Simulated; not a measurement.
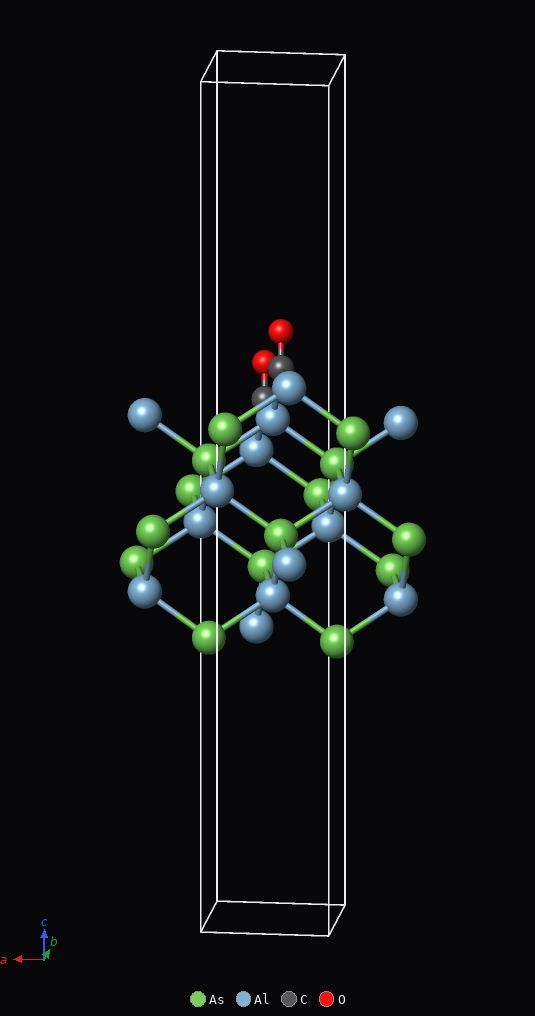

Crystal structure, ball-and-stick style, seen from a general direction. One simulation cell is framed, with atoms on its boundary repeated. Bonded neighbours in the next cells are drawn too.

What structure is drawn here?

- The formula is Al₃As₃CO.
- One cell contains 3 Al, 3 As, 1 C, 1 O, 8 atoms in all.
- C is coordinated by two Al and one O in a distorted trigonal planar arrangement. O bonds to one C. Al takes three kinds of site: 1d with four As in a tetrahedral arrangement; 1a with four As in a tetrahedral arrangement; 1d with two As and two C in a distorted tetrahedral arrangement. As takes three kinds of site: 1b with two Al in a bent arrangement; 1c with four Al in a tetrahedral arrangement; 1b with four Al in a tetrahedral arrangement.
- The contacts within bonding distance build Al3As3CO layers parallel to (001).

The structure comes from a structure based on an entry of the Crystallography Open Database, from which, or from its relaxed cell, a slab was cut and an adsorbate added. The atoms were relaxed in a fixed cell with the program, DFT PBEsol, scalar-relativistic, plane waves, PAW, but for three held in place.

Time and hardware: the PBEsol relaxation behind this (8 atoms in its input) took 56 s of wall time on 2 threads of Intel Xeon 6975P-C (Granite Rapids), with a peak memory of 0.79 GiB. Command: `dft run input.yaml --threads 2 --pin off --max-ram 5120MiB --backend cpu --events-out ev --progress --plain --runs-dir out`. The host was shared, and the program was a development build.
